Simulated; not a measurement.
# Single-point calculation, with input and output: Mo (charge +6)

- system: Mo (Im-3m, 1 atom in the cell, total charge +6)
- method: DFT, PBEsol, plane waves, PAW, no spin polarisation

The structure derives from an entry of the Crystallography Open Database. Some settings of this run were made unusual or wrong on purpose. Figures and captions count atoms from 1; the log counts them from 0 in places.

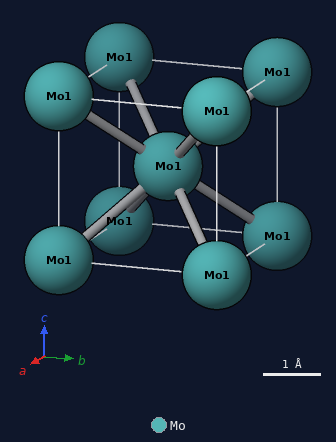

The structure as given in the input (ball-and-stick view of the cell 2 times as large as that of the calculation, set on its symmetry axes, seen slightly off an axis; atoms are numbered from 1 in the order of the input). An atom can appear more than once, as a periodic image. Near neighbours in the periodic cell (some may lie outside the picture): Mo has 8 Mo at 2.57 Å.

### Input
```yaml
crystal:
  lattice:
    - [-1.4864207557, 1.4864207557, 1.4864207557]
    - [1.4864207557, -1.4864207557, 1.4864207557]
    - [1.4864207557, 1.4864207557, -1.4864207557]
  atoms:
    - { symbol: Mo, position: [0.0, 0.0, 0.0] }
basis:
  ecutwfc: 420
kpoints:
  mp_grid: { grid: [26, 26, 26] }
hamiltonian:
  xc: pbesol
scf:
  occupations: { method: gaussian, width: 0.15 }
  max_iter: 60
output:
  forces: true
  eigenvalues: true
  stress: true
total_charge: 6
```

Hardware: 2 threads of Arm Neoverse V1, 24 GiB of memory available, shared host.

Command:
```bash
dft run input.yaml --threads 2 --pin off --max-ram 5120MiB --backend cpu --events-out ev --progress --plain --runs-dir out
```

### What the program printed
```
Engine: dft, aarch64-unknown-linux-gnu
Pseudopotentials: kind: paw
Pseudopotential: Mo, paw, valence charge 14, recommended cutoff 420 eV (normal), Mo.paw
Functional definition: PBEsol
  exchange = pbesol_x
  correlation = pbesol_c
Crystal: 1 atoms, lattice volume = 13.137 Å³
Basis set: ecut = 420 eV, 249 PW (Γ), exchange–correlation on 36×36×36 points (8 copies of the dense FFT grid, shifted against one another)
Bands: 8, of which v1, the nominal top of the filled ones, is band 4 counted from 1 (3 counted from 0)
Symmetry: 48 space group operations
Space group: Im-3m (ITA 229), of the structure as read, at distance tolerance 2.4e-5 Å
k-points: 511 of 17576
Non-local potential: Mo, projectors of the file, l = 0: 3, l = 1: 2, l = 2: 2, l = 3: 1
PAW form: soft (Blöchl's): semilocal exchange-correlation on the pseudo side does not see the compensation charge
PAW frozen core: Mo, regenerated for the run's functional, and the local potential with it (the file was generated under x = pbe(κ = 0.804, μ = 0.2195149727645171), c = pbe(β = 0.06672455060314922))
PAW one-centre angular grid: Mo, 590 points (default); XC on 64 Gauss nodes
Initial density: superposition of atomic densities (neutral atoms scaled as one to the charged cell's electrons: chi_scale 0, normalization atom), corrected by the library's trained network
Initial wavefunctions: pseudopotential atomic-orbital guess
Functional: x = pbesol(κ = 0.804, μ = 0.12345679012345678), c = pbesol(β = 0.046)
SCF iter   1: F=—  HF=-5057.248809 eV  |F-HF|=—  |Δ(HF+E_count)|=         —  Δρ=6.35e-1  dr2=3.98e1  ethr=1.77e-3  ⟨swp⟩=4.9  Hψ=31662  notcnv=0
preconditioner: auto → none  [insulator: Δε(μ)=39.240 eV  Ē_g=41.222 eV  σ=0.150 eV  W_gap=1.00  n_scr=0 (ndim 8)  ℏωp=25.1 eV  f_vac=0.000  D(μ)=0.00/eV (n_scr^D=0)  ε∞_Penn≈1.4]
SCF iter   2: F=—  HF=-5039.228742 eV  |F-HF|=—  |Δ(HF+E_count)|=    1.80e1  Δρ=2.19e-1  dr2=5.41e0  ethr=1.77e-3  ⟨swp⟩=3.8  Hψ=17306  notcnv=0
SCF iter   3: F=—  HF=-5037.416766 eV  |F-HF|=—  |Δ(HF+E_count)|=    1.81e0  Δρ=3.54e-2  dr2=4.70e-2  ethr=1.77e-3  ⟨swp⟩=4.5  Hψ=13752  notcnv=0  defer=1
SCF iter   4: F=—  HF=-5037.467001 eV  |F-HF|=—  |Δ(HF+E_count)|=   5.02e-2  Δρ=4.59e-3  dr2=1.75e-3  ethr=5.87e-4  ⟨swp⟩=3.0  Hψ=9250  notcnv=0  defer=1
SCF iter   5: F=—  HF=-5037.465932 eV  |F-HF|=—  |Δ(HF+E_count)|=   1.07e-3  Δρ=4.71e-4  dr2=5.81e-6  ethr=2.19e-5  ⟨swp⟩=2.0  Hψ=6346  notcnv=0
SCF iter   6: F=—  HF=-5037.465837 eV  |F-HF|=—  |Δ(HF+E_count)|=   9.47e-5  Δρ=3.69e-5  dr2=7.47e-8  ethr=1.25e-9  ⟨swp⟩=5.4  Hψ=30653  notcnv=0
SCF iter   7: F=-5037.465837 eV  HF=-5037.465837 eV  |F-HF|=1.88e-10  |Δ(HF+E_count)|=   4.60e-8  Δρ=2.89e-6  dr2=6.46e-10  ethr=9.34e-10  ⟨swp⟩=2.0  Hψ=14091  notcnv=0
SCF 1 converged in 7 iterations: F = -5037.465837 eV  dr2 = 6.46e-10
  greatest PAW one-centre occupation: 0.996 electrons in one spin orbital (limit 2), on the Mo atom at site 0 (counted from 0), in its partial waves of l = 0
```

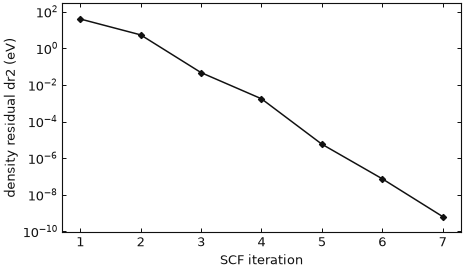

Convergence of the self-consistent field: density residual dr2 against the SCF iteration. The residual falls at every step.

```
SCF converged after 7 iterations
Free energy (F): -5037.465837 eV
Harris-Foulkes:  -5037.465837 eV  (|F-HF|=1.88e-10)
Internal energy: -5037.465837 eV  (E = F + TS)
E sigma→0 (E₀):  -5037.465837 eV
Fermi energy:    5.400478 eV
--- Per-component energies (eV) ---
  E_band       = -148.020895
  E_kinetic    = 293.515515
  E_local      = -639.063531  (includes V_loc(G=0)·N_el)
  E_nonlocal   = 87.434769
  E_hartree    = 181.779902
  E_xc         = -119.236168
  E_vxc        = -145.303022  (∫ρ·V_xc dr)
  E_paw        = -3114.613686  (= ΣΔE_a)
  E_vpaw       = -108.163823  (= ΣTr[D̂ρ^β])
  E_aug_tail   = 0.000022  (compensation charges beyond the density's cutoff)
  E_ewald      = -1727.491959
  E_core_change = 0.209299  (= ΣΔE_core)
  E_smearing   = -0.000000  (= −TS)
  E_closure    = 0.000000  (closes the sum)
  E_deformation_potential = 205.601554  (in the stress; not in F)
  Σ components = -5037.465837   (vs F -5037.465837, Δ=0.00e0)
--- Forces (eV/Å), atoms counted from 1 ---
  atom   1  Mo     0.00000000     0.00000000    -0.00000000
  max |Σ_I F_I| component: 8.22e-32 eV/Å
--- Stress (GPa, compression-positive) ---
      650.984780      -0.000000       0.000000
       -0.000000     650.984780       0.000000
        0.000000       0.000000     650.984780
  P = ⅓ Tr σ = 650.9848 GPa (6509.848 kbar)
--- Band table (eV; the first three rows and the last of 511) ---
  k-point 0: bands = ["-38.2426", "-11.3894", "-11.3894", "-11.3894", "24.6488", "24.6488", "24.6488", "24.8291"]
  k-point 1: bands = ["-38.2379", "-11.4121", "-11.3969", "-11.3894", "24.6225", "24.6497", "24.7109", "24.9068"]
  k-point 2: bands = ["-38.2240", "-11.4789", "-11.4191", "-11.3895", "24.5459", "24.6221", "24.8955", "25.1640"]
  k-point 510: bands = ["-37.6705", "-12.4554", "-12.4554", "-12.4554", "22.1883", "22.1883", "29.5834", "29.5834"]
```

### What the run reported

```tsv
quantity	value
outcome	converged
space group (tolerance 0.01 Å)	Im-3m (229)
electrons treated	8
free energy	−5037.4658 eV
Fermi energy	5.400 eV
gap on the k-point mesh	33.58 eV
pressure	650.98 GPa
largest force (length of the vector)	under 0.001 eV/Å
wall time	3.2 s (CPU time 6 s)
peak memory	0.34 GiB
```

The input was spoiled on purpose: a charge that the system can't hold (`total_charge`). So large a charge makes the cell unphysical, and its energy depends on the uniform background. The run converged all the same; its numbers are those of the faulty input and shouldn't be used. The cell is charged and computed with a neutralising background, so its energy and pressure depend on the cell and aren't those of a real crystal.
